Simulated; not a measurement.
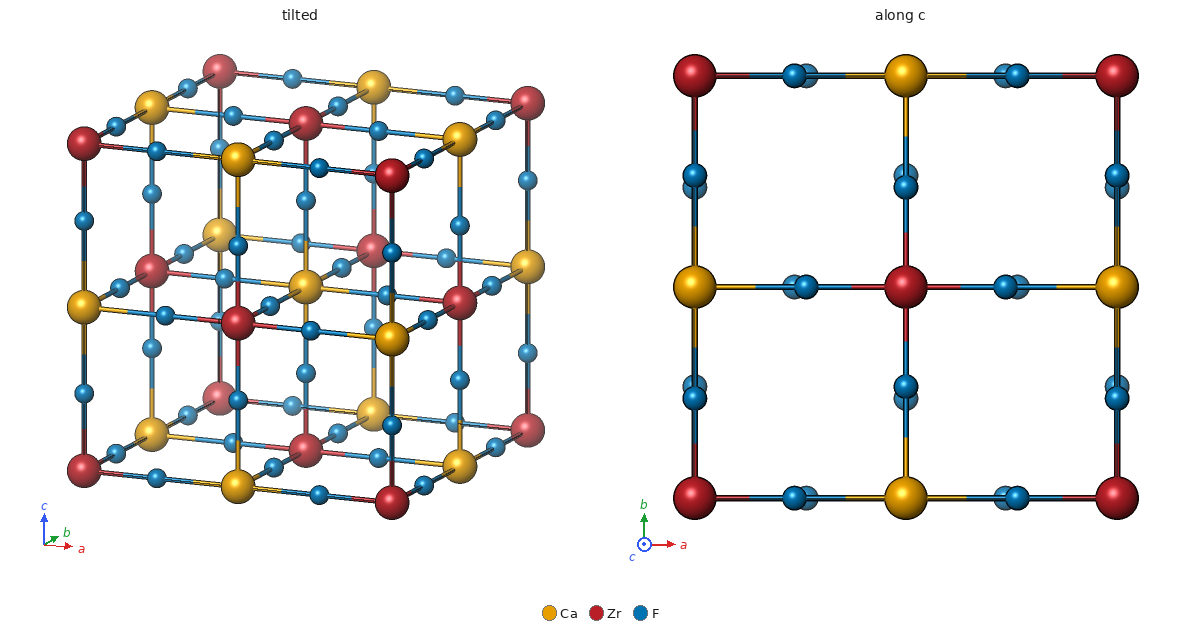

View slightly off an axis and along the c axis, drawn as a ball-and-stick model. Atoms at the boundary of the conventional unit cell (the box) are drawn once for each face, edge or corner they touch.

CaZrF6, space group Fm-3m (No. 225), a = 8.532 Å, b = 8.532 Å, c = 8.532 Å, α = 90.00°, β = 90.00°, γ = 90.00°. Starting structure: a structure listed in the Materials Project. Earlier steps of the study may have refined or changed the cell and positions. It was the input of a calculation with the program.

This one geometry was computed with an electronic-structure code (DFT, plane waves, PAW) at six levels of theory: LC-wPBE, PBE with spin-orbit coupling, LDA, r2SCAN, PBE and PBE0. It was relaxed beforehand with r2SCAN.

Which level gives the highest pressure at this volume, and what does that say about its equilibrium volume?

Highest: PBE with spin-orbit coupling (1.8 GPa) and PBE (1.8 GPa), which points to the largest equilibrium volume. Lowest, with the smallest volume: LDA (-3.3 GPa). Levels within 0.5 GPa of each other can't be told apart.

How does the band gap change with the level of theory?

LDA: a gap of 6.91 eV, direct; PBE with spin-orbit coupling: a gap of 6.98 eV, direct; PBE: a gap of 7.02 eV, direct; r2SCAN: a gap of 7.70 eV, direct; PBE0: a gap of 10.06 eV, direct; LC-wPBE: a gap of 15.25 eV, direct.

Collect the results in a table.

| level | cutoff (eV) | k-mesh of the run's cell | gap (eV) | pressure (GPa) |
| --- | --- | --- | --- | --- |
| LC-wPBE | 420 | 4×4×4 | 15.25 | 0.4 |
| PBE with spin-orbit coupling | 420 | 6×6×6 | 6.98 | 1.8 |
| LDA | 420 | 6×6×6 | 6.91 | -3.3 |
| r2SCAN | 500 | 6×6×6 | 7.70 | 0.0 |
| PBE | 420 | 6×6×6 | 7.02 | 1.8 |
| PBE0 | 420 | 4×4×4 | 10.06 | -0.1 |

Gaps are taken on the k-mesh or band path of each run.

Cost: 6 timed runs behind this (inputs of 8 atoms) took 1.1 to 41 s of wall time each (median 5.1 s), on 4 threads of Intel Xeon 6975P-C (Granite Rapids). For example: LDA single point, 1.1 s; PBE band structure, 1.8 s; r2SCAN single point, 2.4 s; LC-wPBE single point, 21 s; PBE0 single point, 41 s. Launch command: `dft run input.yaml --threads 4 --pin off --max-ram 7372MiB --backend cpu --events-out ev --progress --plain --runs-dir out`. This isn't a like-for-like benchmark. The hosts were shared with other jobs. The program was a development build.
